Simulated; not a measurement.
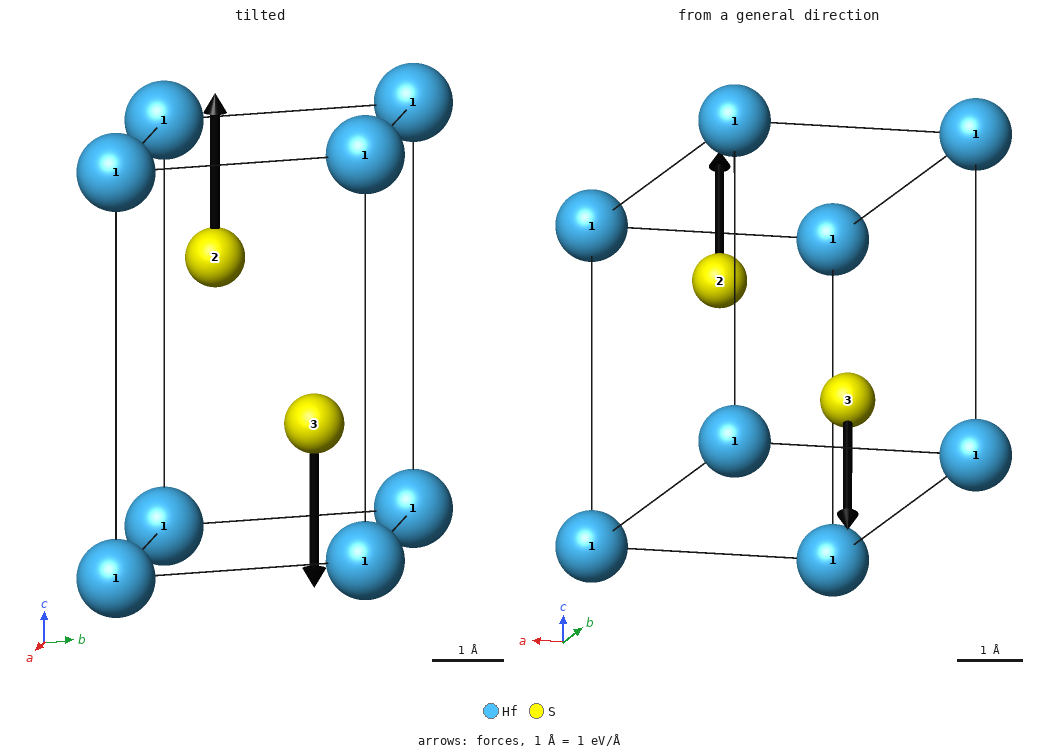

Spheres-only representation of a periodic structure, projected slightly off an axis and from a general direction. The lines enclose the simulation cell; boundary atoms appear with their images. The arrows are the computed forces on the atoms.

System: HfS$_{2}$. Method used: unnamed code, DFT r2SCAN, scalar-relativistic, plane waves, PAW. It ran with plane-wave cutoff 500 eV, a 9×9×6 mesh of k-points, Gaussian smearing of 0.02 eV, no spin polarisation.

Has this structure been optimised to equilibrium?

No. The atoms still feel forces of up to about 2 eV/Å, far above a usual threshold of 0.01 to 0.03 eV/Å.

Identify the atom with the maximum force.

S2 and S3, about 2 eV/Å.

Starting structure: a structure listed in the Materials Project. The cell was then strained or its atoms displaced on purpose. It went into a calculation with the program.

Cost: the r2SCAN single point behind this (3 atoms in its input) took 17 s (wall time) on one thread (processor not recorded). The program was a development build.
